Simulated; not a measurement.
Consider Ti₂GaC.

Space group P6_3/mmc. The cell comes from a database of computed structures, not from a measurement.

```
Ti Ga C
1.0
     3.07046    0.00000    0.00000
    -1.53523    2.65909    0.00000
     0.00000    0.00000   13.33673
Ti Ga C
4 2 2
Direct
  0.33333 0.66667 0.08596
  0.66667 0.33333 0.58596
  0.66667 0.33333 0.91404
  0.33333 0.66667 0.41404
  0.33333 0.66667 0.75000
  0.66667 0.33333 0.25000
  0.00000 0.00000 0.50000
  0.00000 0.00000 0.00000
```

Method: DFT PBE, scalar-relativistic, plane waves, PAW.

### Which states lie at the band edges, or at the Fermi level if it is a metal?

The calculation finds no gap at the Fermi level.
The states at the Fermi level: Ti 3d (85 %) and Ga 4p (10 %) by Löwdin projection on a minimal orbital set; in space Ti about 65 %, Ga about 20 % and C about 10 %.

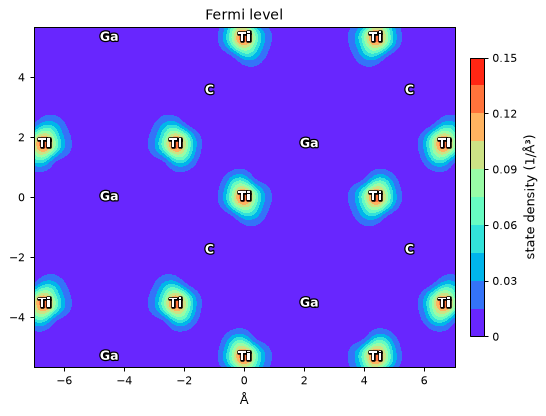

Computed densities of these states (window −0.25 to +0.25 eV about the Fermi level) on the (110) plane of the conventional cell.

In a PAW calculation such maps are meaningful between the atoms, not at the nuclei.

Cost of the run: 22 s on 2 threads of Arm Neoverse N1, on a shared host, peak memory 0.54 GiB.
